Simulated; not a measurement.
**What a change does: single-point calculation on C**

System: C (Cmc2₁, 8 atoms in the cell).
Method of run 1: DFT LDA, scalar-relativistic, plane waves, PAW, PAW set soft_1, no spin polarisation.

The structure derives from an entry of the Crystallography Open Database. Text and figures count atoms from 1; the logs count them from 0 in places.

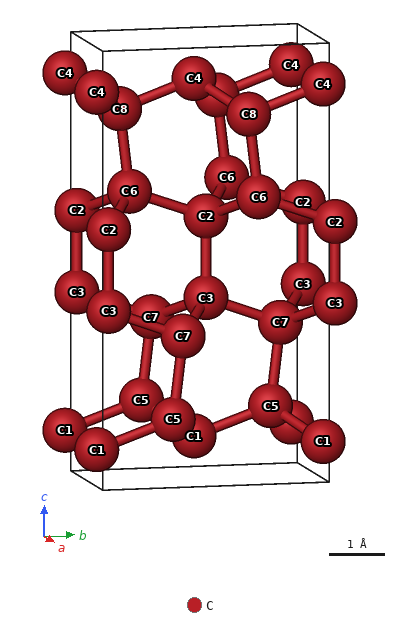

**Figure 1.** The input geometry (ball-and-stick view of the cell 2 times as large as that of the calculation, set on its symmetry axes, seen slightly off an axis; atoms are numbered from 1 in the order of the input). An atom can appear more than once, as a periodic image.

**Input file, run 1**
```yaml
crystal:
  lattice:
    - [2.4896249417, 0.0, 0.0]
    - [-1.2448124708, 2.1560784454, 0.0]
    - [0.0, 0.0, 8.2142660865]
  atoms:
    - { symbol: C, position: [-0.026436886, -0.0528737719, 0.0929365318] }
    - { symbol: C, position: [0.026436886, 0.0528737719, 0.5929365318] }
    - { symbol: C, position: [0.026436886, 0.0528737719, 0.4070634682] }
    - { symbol: C, position: [-0.026436886, -0.0528737719, 0.9070634682] }
    - { symbol: C, position: [0.3114295426, 0.6228590851, 0.155544364] }
    - { symbol: C, position: [0.6885704574, 0.3771409149, 0.655544364] }
    - { symbol: C, position: [0.3552371241, 0.7104742482, 0.344455636] }
    - { symbol: C, position: [0.6447628759, 0.2895257518, 0.844455636] }
basis:
  ecutwfc: 520.0
kpoints:
  mp_grid: { grid: [12, 12, 4] }
hamiltonian:
  xc: lda
  pseudopotentials: { kind: paw, paw: { folder: soft_1 } }
scf:
  occupations: { method: gaussian, width: 0.05 }
output:
  forces: true
  stress: true
  eigenvalues: true
  write_density: true
  write_potential: true
  elf: true
  volumetric_format: npy
```

Launched with:
```bash
dft run input.yaml --threads 2 --pin off --max-ram 4096MiB --backend cpu --events-out ev --progress --plain --runs-dir out
```

Hardware: 2 threads of Arm Neoverse N1, 98 GiB of memory available, shared host.

**Output, shortened to warnings, some set-up lines, iterations and results (run 1)**
```
Warning: [file] the record states the generating functional pbe (its physics header spells it `PBE`), which answers neither for hamiltonian.xc's functional nor for the lda family's — results may be inconsistent (PPs are generated against a specific XC)
Basis set: ecut = 520 eV, 1195 PW (Γ)
Symmetry: 4 space group operations
k-points: 129 of 576 (time reversal used)
Initial density: superposition of atomic densities (chi_scale 0.1, normalization cell)
[...]
SCF iter   1: F=—  HF=-1946.493428 eV  |F-HF|=—  |Δ(HF+E_count)|=         —  Δρ=1.46e-1  dr2=6.69e0  ethr=3.10e-3  ⟨swp⟩=6.0  Hψ=14504  notcnv=0  defer=5
SCF iter   2: F=—  HF=-1943.961976 eV  |F-HF|=—  |Δ(HF+E_count)|=    2.53e0  Δρ=5.75e-2  dr2=9.45e-1  ethr=3.10e-3  ⟨swp⟩=3.0  Hψ=7541  notcnv=0  defer=306
SCF iter   3: F=—  HF=-1943.606280 eV  |F-HF|=—  |Δ(HF+E_count)|=   3.56e-1  Δρ=4.90e-3  dr2=3.41e-3  ethr=2.95e-3  ⟨swp⟩=2.1  Hψ=5426  notcnv=0  defer=306
SCF iter   4: F=—  HF=-1943.606929 eV  |F-HF|=—  |Δ(HF+E_count)|=   6.49e-4  Δρ=6.88e-4  dr2=4.77e-4  ethr=1.07e-5  ⟨swp⟩=2.2  Hψ=4904  notcnv=0  defer=306
SCF iter   5: F=—  HF=-1943.606792 eV  |F-HF|=—  |Δ(HF+E_count)|=   1.37e-4  Δρ=1.24e-4  dr2=2.91e-6  ethr=1.49e-6  ⟨swp⟩=2.0  Hψ=4106  notcnv=0  defer=306
SCF iter   6: F=—  HF=-1943.606793 eV  |F-HF|=—  |Δ(HF+E_count)|=   8.52e-7  Δρ=4.09e-5  dr2=1.62e-7  ethr=3.13e-10  ⟨swp⟩=16.9  Hψ=24529  notcnv=0
SCF iter   7: F=-1943.606793 eV  HF=-1943.606793 eV  |F-HF|=8.04e-9  |Δ(HF+E_count)|=   8.56e-8  Δρ=5.81e-6  dr2=1.12e-8  ethr=3.13e-10  ⟨swp⟩=7.9  Hψ=15285  notcnv=0
SCF 1 converged in 7 iterations: F = -1943.606793 eV  dr2 = 1.12e-8
SCF converged after 7 iterations
Free energy (F): -1943.606793 eV
Harris-Foulkes:  -1943.606793 eV  (|F-HF|=8.04e-9)
Internal energy: -1943.606793 eV  (E = F + TS)
E sigma→0 (E₀):  -1943.606793 eV
Fermi energy:    16.007014 eV
--- Per-component energies (eV) ---
  E_band       = 145.263984
  E_kinetic    = 725.536045
  E_local      = -439.867158  (includes V_loc(G=0)·N_el)
  E_nonlocal   = 192.564175
  E_hartree    = 103.701410
  E_xc         = -380.618363
  E_vxc        = -471.419545  (∫ρ·V_xc dr)
  E_paw        = -740.554346  (= ΣΔE_a)
  E_vpaw       = -68.952282  (= ΣTr[D̂ρ^β])
  E_aug_tail   = 0.000007  (compensation charges beyond the density's cutoff)
  E_ewald      = -1404.871222
  E_core_change = 0.502660  (= ΣΔE_core)
  E_smearing   = -0.000000  (= −TS)
  E_closure    = -0.000000  (closes the sum)
  Σ components = -1943.606793   (vs F -1943.606793, Δ=0.00e0)
--- Forces (eV/Å), atoms counted from 1 ---
  atom   1  C      0.00000000     0.74521611     0.00766945
  atom   2  C     -0.00000000    -0.74521611     0.00766945
  atom   3  C     -0.00000000    -0.82351715    -0.00498488
  atom   4  C      0.00000000     0.82351715    -0.00498488
  atom   5  C      0.00000000     0.70274062     0.03000994
  atom   6  C     -0.00000000    -0.70274062     0.03000994
  atom   7  C     -0.00000000    -0.59590526    -0.03269438
  atom   8  C      0.00000000     0.59590526    -0.03269438
  max |Σ_I F_I| component: 2.87e-7 eV/Å
--- Stress (GPa, compression-positive) ---
        0.746547      -0.000000       0.000000
       -0.000000      -1.032380       0.000000
        0.000000       0.000000       0.499311
  P = ⅓ Tr σ = 0.0712 GPa (0.712 kbar)
```

For run 2 the input was changed thus:
```diff
-  ecutwfc: 520.0
+  xc_grid: 2
-  mp_grid: { grid: [12, 12, 4] }
+  mp_grid: { grid: [6, 6, 2] }
-  write_density: true
-  write_potential: true
-  elf: true
-  volumetric_format: npy
```

Predict how the results change.

The free energy of run 2 is 4.8 meV per atom higher, the joint effect of these numerical settings. The gap on the mesh goes from 4.56 to 4.65 eV. The number of SCF iterations is the same. The irreducible k-points go from 129 to 26. The plane waves at Γ go from 1195 to 837. On the same kind of shared host run 2 took about 0.1 times as long.

**Output, shortened to warnings, some set-up lines, iterations and results (run 2)**
```
Warning: [file] the record states the generating functional pbe (its physics header spells it `PBE`), which answers neither for hamiltonian.xc's functional nor for the lda family's — results may be inconsistent (PPs are generated against a specific XC)
Basis set: ecut = 420 eV, 837 PW (Γ), exchange–correlation on 36×36×120 points (8 copies of the dense FFT grid, shifted against one another)
Symmetry: 4 space group operations
k-points: 26 of 72
Initial density: superposition of atomic densities (chi_scale 0.1, normalization cell)
[...]
SCF iter   1: F=—  HF=-1946.460421 eV  |F-HF|=—  |Δ(HF+E_count)|=         —  Δρ=1.46e-1  dr2=6.69e0  ethr=3.10e-3  ⟨swp⟩=5.9  Hψ=2904  notcnv=0  defer=2
SCF iter   2: F=—  HF=-1943.924104 eV  |F-HF|=—  |Δ(HF+E_count)|=    2.54e0  Δρ=5.75e-2  dr2=9.45e-1  ethr=3.10e-3  ⟨swp⟩=2.9  Hψ=1507  notcnv=0  defer=64
SCF iter   3: F=—  HF=-1943.567586 eV  |F-HF|=—  |Δ(HF+E_count)|=   3.57e-1  Δρ=4.90e-3  dr2=3.36e-3  ethr=2.95e-3  ⟨swp⟩=2.0  Hψ=1073  notcnv=0  defer=64
SCF iter   4: F=—  HF=-1943.568381 eV  |F-HF|=—  |Δ(HF+E_count)|=   7.95e-4  Δρ=6.13e-4  dr2=3.70e-4  ethr=1.05e-5  ⟨swp⟩=2.2  Hψ=973  notcnv=0  defer=38
SCF iter   5: F=—  HF=-1943.568274 eV  |F-HF|=—  |Δ(HF+E_count)|=   1.07e-4  Δρ=1.28e-4  dr2=3.07e-6  ethr=1.16e-6  ⟨swp⟩=2.0  Hψ=832  notcnv=0  defer=38
SCF iter   6: F=—  HF=-1943.568278 eV  |F-HF|=—  |Δ(HF+E_count)|=   4.39e-6  Δρ=3.93e-5  dr2=1.58e-7  ethr=3.13e-10  ⟨swp⟩=11.6  Hψ=3319  notcnv=0
SCF iter   7: F=-1943.568278 eV  HF=-1943.568278 eV  |F-HF|=8.77e-9  |Δ(HF+E_count)|=   8.33e-8  Δρ=6.26e-6  dr2=1.26e-8  ethr=3.13e-10  ⟨swp⟩=4.0  Hψ=1724  notcnv=0
SCF 1 converged in 7 iterations: F = -1943.568278 eV  dr2 = 1.26e-8
SCF converged after 7 iterations
Free energy (F): -1943.568278 eV
Harris-Foulkes:  -1943.568278 eV  (|F-HF|=8.77e-9)
Internal energy: -1943.568278 eV  (E = F + TS)
E sigma→0 (E₀):  -1943.568278 eV
Fermi energy:    16.058756 eV
--- Per-component energies (eV) ---
  E_band       = 145.320506
  E_kinetic    = 725.968567
  E_local      = -439.939903  (includes V_loc(G=0)·N_el)
  E_nonlocal   = 192.188722
  E_hartree    = 103.739879
  E_xc         = -380.692196
  E_vxc        = -471.518918  (∫ρ·V_xc dr)
  E_paw        = -740.464932  (= ΣΔE_a)
  E_vpaw       = -68.857753  (= ΣTr[D̂ρ^β])
  E_aug_tail   = 0.000148  (compensation charges beyond the density's cutoff)
  E_ewald      = -1404.871222
  E_core_change = 0.502660  (= ΣΔE_core)
  E_smearing   = -0.000000  (= −TS)
  E_closure    = 0.000000  (closes the sum)
  Σ components = -1943.568278   (vs F -1943.568278, Δ=0.00e0)
--- Forces (eV/Å), atoms counted from 1 ---
  atom   1  C      0.00000000     0.74502269     0.01248545
  atom   2  C     -0.00000000    -0.74502269     0.01248545
  atom   3  C     -0.00000000    -0.82392230    -0.00982366
  atom   4  C      0.00000000     0.82392230    -0.00982366
  atom   5  C      0.00000000     0.69769495     0.02159901
  atom   6  C     -0.00000000    -0.69769495     0.02159901
  atom   7  C     -0.00000000    -0.59047511    -0.02425962
  atom   8  C      0.00000000     0.59047511    -0.02425962
  max |Σ_I F_I| component: 2.36e-6 eV/Å
--- Stress (GPa, compression-positive) ---
        0.885967      -0.000000       0.000000
       -0.000000      -0.891446       0.000000
       -0.000000       0.000000       0.276663
  P = ⅓ Tr σ = 0.0904 GPa (0.904 kbar)
```

**The two runs side by side**

| quantity | run 1 | run 2 |
| --- | --- | --- |
| outcome | converged | converged |
| free energy per atom (eV) | −242.9508 | −242.9460 |
| gap on the mesh (eV) | 4.56 | 4.65 |
| pressure (GPa) | 0.07 | 0.09 |
| largest force (eV/Å) | 0.824 | 0.824 |
| SCF iterations | 7 | 7 |
| irreducible k-points | 129 | 26 |
| plane waves at Γ | 1195 | 837 |
| wall time (shared host) | 26 s | 2.6 s |

For both runs: Warnings: the PAW datasets were made with another functional. For run 2: These settings are looser than, or depart from, a standard set-up, so the numbers are not reference values for this system. The mesh needn't hold the band edges, so the true gap of this method can differ.
